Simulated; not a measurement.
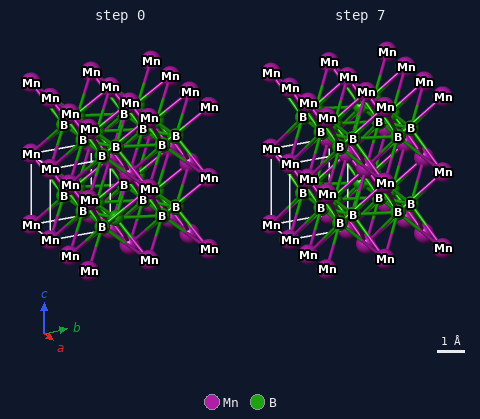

The structure of solid MnB$_{2}$ (a generated structure, set up in P6/mmm) before (left) and after (right) a relaxation, at one scale.

Style: ball-and-stick. Shown: the cell of the calculation, repeated 3 × 2 × 2 with one cell outlined, slightly off an axis.

Case: Fe → Mn on all its sites, cell and atoms relaxed.

These are results of DFT PBEsol, scalar-relativistic, plane waves, PAW, not measurements.

Input file:
```yaml
crystal:
  lattice:
    - [3.0750927001, 0.0, 0.0]
    - [-1.53754635, 2.6631083972, 0.0]
    - [0.0, 0.0, 2.6914761222]
  atoms:
    - { symbol: Mn, position: [0.0, 0.0, 0.0], spin: 1.59 }
    - { symbol: B, position: [0.3333333333, 0.6666666667, 0.5] }
    - { symbol: B, position: [0.6666666667, 0.3333333333, 0.5] }
basis:
  ecutwfc: 420
kpoints:
  mp_grid: { grid: [18, 18, 16] }
hamiltonian:
  xc: pbesol
scf:
  occupations: { method: gaussian, width: 0.1 }
output:
  forces: true
  stress: true
  eigenvalues: true
  populations: true
magnetization:
  spin_polarized: true
relax:
  adjacent_minimum: "off"
  f_tol: 0.01
  max_steps: 60
  cell: { stress_tol: 0.1 }
```

Command:
```bash
dft run input.yaml --threads 1 --pin off --max-ram 2560MiB --backend cpu --events-out ev --progress --plain --runs-dir out
```

Summarise the run.

Answer. No atom moves by more than 0.005 Å relative to the cell. The volume changes by −0.3 %, with a = b 3.075 → 2.970 Å (−3.4 %), c 2.691 → 2.876 Å (+6.9 %). Some distances before and after: Mn1–Mn1 2.691 → 2.876 Å, B2–B3 1.775 → 1.715 Å, Mn1–B2 2.228 → 2.238 Å. The space group stays P6/mmm (No. 191). The energy falls by 55.4 meV per atom in 5 accepted moves (7 points after the start). All forces vanish by symmetry, so only the cell relaxes. Pressure: −5.65 GPa at the start and −0.01 GPa at the end. The SCF was repeated twice at an unchanged geometry on a basis and grid sized afresh for the cell, which shifted the energy by 0.4 meV per atom at most.

The PBEsol cell relaxation behind this (3 atoms in its input) took 2.4 min on one thread of Arm Neoverse V2, with a peak memory of 0.49 GiB. The host was shared, and the program was a development build.
